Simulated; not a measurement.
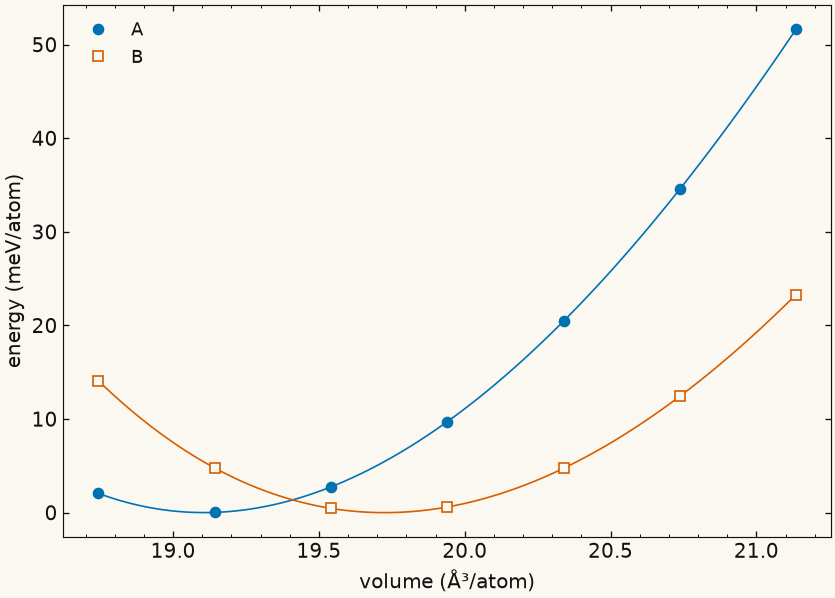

The figure compares two calculations of the energy against volume, each curve from its own zero. The first is for PbO, space group P4/nmm (No. 129).

The cell holds 4 atoms.

Method: all-electron LAPW DFT, no spin polarisation; energies at scaled volumes of the given cell, shape and fractions fixed, counted from the fit's minimum, third-order Birch-Murnaghan fit. Level: PBEsol.

- k mesh: 7×7×6
- occupations: Fermi–Dirac
- smearing width: 0.05 eV
- potentials: all electron LAPW, scalar relativistic
- program settings: basis error eV/atom 0.002

In the second, the level changes from PBEsol to LDA.

Question: Which of A and B is the second calculation, and what did the change do?

Answer: A. The equilibrium volume falls from 19.73 to 19.11 Å³/atom (−3.1 %) and the bulk modulus rises from 84.1 to 92.5 GPa (+10 %).

For both, limits of the calculation: spin-orbit coupling left out, heavy elements; the atomic fractions, and in a volume scan the shape, are frozen while scaling, which makes layered, chain and framework solids too stiff.

V0 and the bulk modulus come from third-order Birch–Murnaghan fits.

Wall-clock times with 4 atoms in the input: LDA equation of state, 6.1 min; PBEsol equation of state, 6.9 min. They ran on 2 threads of AMD EPYC 7R43 (Zen 3). This isn't a like-for-like benchmark. The hosts were shared, so the times are rough. The program was a development build.
